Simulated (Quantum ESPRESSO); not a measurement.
# A series of single points on BiClO

System: BiClO (6 atoms in the cell).
Method: Kohn-Sham DFT of a periodic cell, LDA, PseudoDojo 0.4.1 SR LDA standard, no spin polarisation (Quantum ESPRESSO 7.5).

The 7 runs differ only in the geometry, by an even scaling of the cell at fixed fractional positions. The structure derives from an entry of the Crystallography Open Database.

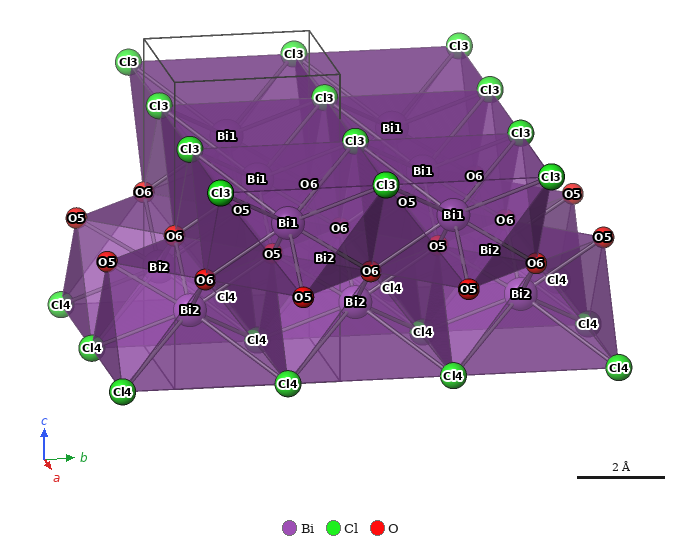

Figure 1. The structure of run 4 (polyhedral view of the cell of the calculation, repeated 2 × 2 × 1, seen slightly off an axis; polyhedra are completed across the faces of the cell; atoms are numbered from 1 in the order of the input). An atom can appear more than once, as a periodic image.

### Input of run 4
```
&CONTROL
  calculation = 'scf'
  prefix = 'pwscf'
  outdir = './tmp'
  pseudo_dir = './pseudo'
  tprnfor = .true.
  tstress = .true.
  disk_io = 'nowf'
/
&SYSTEM
  ibrav = 0
  nat = 6
  ntyp = 3
  ecutwfc = 84
  nbnd = 38
  occupations = 'smearing'
  smearing = 'fd'
  degauss = 0.00367493
/
&ELECTRONS
  conv_thr = 1.2d-09
  electron_maxstep = 120
  mixing_beta = 0.5
/
ATOMIC_SPECIES
Bi   208.9804 Bi.upf
Cl    35.4500 Cl.upf
O     15.9990 O.upf
CELL_PARAMETERS angstrom
   3.8855100000    0.0000000000    0.0000000000
   0.0000000000    3.8855100000    0.0000000000
   0.0000000000    0.0000000000    7.3489000000
ATOMIC_POSITIONS crystal
Bi     0.0000000000    0.5000000000    0.6709600000
Bi     0.5000000000    0.0000000000    0.3290400000
Cl     0.5000000000    0.0000000000    0.8528000000
Cl     0.0000000000    0.5000000000    0.1472000000
O      0.5000000000    0.5000000000    0.5000000000
O      0.0000000000    0.0000000000    0.5000000000
K_POINTS automatic
7 7 4 0 0 0
```

Command:
```bash
OMP_NUM_THREADS=1 mpirun -n 2 pw.x -nk 2 -in pw.in > pw.out
```

Lattice vectors (Å) and fractional positions of run 4:
```
   3.885510    0.000000    0.000000
   0.000000    3.885510    0.000000
   0.000000    0.000000    7.348900
Bi  0.000000  0.500000  0.670960
Bi  0.500000  0.000000  0.329040
Cl  0.500000  0.000000  0.852800
Cl  0.000000  0.500000  0.147200
O   0.500000  0.500000  0.500000
O   0.000000  0.000000  0.500000
```

Run 3 differs from it as follows:
```diff
-   3.8855100000    0.0000000000    0.0000000000
-   0.0000000000    3.8855100000    0.0000000000
-   0.0000000000    0.0000000000    7.3489000000
+   3.8594319659    0.0000000000    0.0000000000
+   0.0000000000    3.8594319659    0.0000000000
+   0.0000000000    0.0000000000    7.2995770374
```

### Results, with one run withheld

```csv
run,volume per atom (Å³),"free energy per atom, from the lowest run given (meV)",pressure (GPa),gap on the mesh (eV)
1,17.382,6.55,4.13,2.51
2,17.752,0.00,1.56,2.50
3,18.121,?,?,?
4,18.491,3.09,−2.77,2.49
5,18.861,11.59,−4.59,2.47
6,19.231,24.08,−6.22,2.46
7,19.601,40.13,−7.68,2.44
```

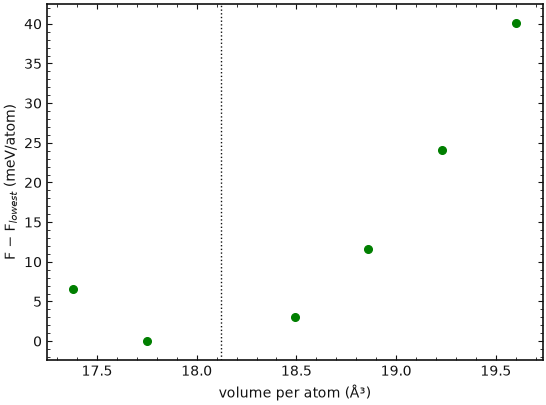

Figure 2. Free energy per atom of the runs given; the dotted line marks run 3.

Estimate the energy of run 3 from the others.

A cubic polynomial in V^(−2/3) (the Birch–Murnaghan form), fitted to the 6 runs given, misses them by under 0.01 meV per atom. With x = V^(−2/3) − 0.14283 Å⁻², it reads F = 3.7006 − 3559.4 x + 6.4119e+05 x² + 1.1781e+06 x³ (meV per atom). At run 3 it gives −0.95 meV per atom, and the run itself gives −0.95. The slope of the fit gives a pressure −dF/dV of −0.71 GPa there, and the run prints −0.72 GPa. The fit has its minimum at 18.002 Å³ per atom, where V d²F/dV² gives 109 GPa. Cell shape and fractional positions are held, so this is the stiffness under even scaling; the relaxed bulk modulus wasn't computed and can be far lower in a crystal of layers, chains or molecules like this one. The gap on the mesh goes, without turning, from 2.51 eV in run 1 to 2.44 eV in run 7; run 3 has 2.50 eV. These are gaps of this functional on this mesh, which can miss the band edges; they aren't the measured gap.

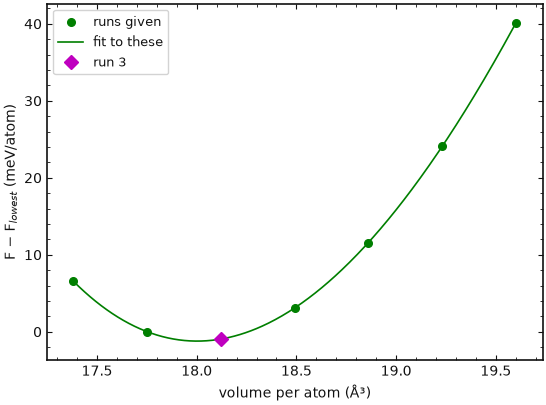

Figure 3. The fit and the withheld run.

### Some lines of the output (run 3)
```
[...]
     total energy              =    -459.24345273 Ry
     total energy              =    -459.54455319 Ry
     total energy              =    -459.56316364 Ry
     total energy              =    -459.56450351 Ry
     total energy              =    -459.56510291 Ry
     total energy              =    -459.56511375 Ry
     total energy              =    -459.56511259 Ry
     total energy              =    -459.56511378 Ry
     total energy              =    -459.56511379 Ry
     the Fermi energy is     9.3369 ev
!    total energy              =    -459.56511379 Ry
     The total energy is F=E-TS. E is the sum of the following terms:
     Computing stress (Cartesian axis) and pressure
          total   stress  (Ry/bohr**3)                   (kbar)     P=       -7.25
```

Notes: Spin–orbit coupling is left out, which matters for Bi.

Timing: 7 timed runs behind this (LDA single point; inputs of 6 atoms) took 83 to 95 s of wall time each (median 88 s), on 2 MPI ranks of Arm Neoverse V2. The hosts were shared with other jobs.
